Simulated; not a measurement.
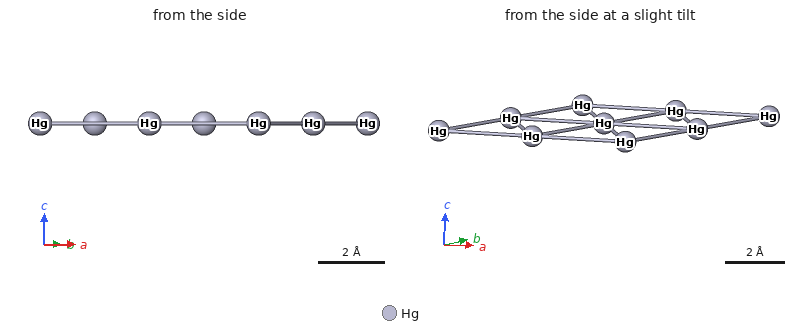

A ball-and-stick picture of a periodic sheet, seen from the side and from the side at a slight tilt. The surface normal points up in side views; the vacuum is left out. 3×2 cells are drawn in the plane, with atoms at the edges repeated.

The cell holds 1 Hg.

Q: How thick is it?

A: About 0.0 Å from the lowest to the highest atom.

Q: Describe the coordination and connectivity.

A: The neighbours of Hg are six Hg at about 3.3 Å. The contacts within bonding distance build Hg layers parallel to the surface.

The cell started as a structure listed in the Materials Project. The cell was then strained or its atoms displaced on purpose. It went into a calculation with the program.

Time and hardware: the r2SCAN single point behind this took 63 s on one thread (processor not recorded). The program was a development build.
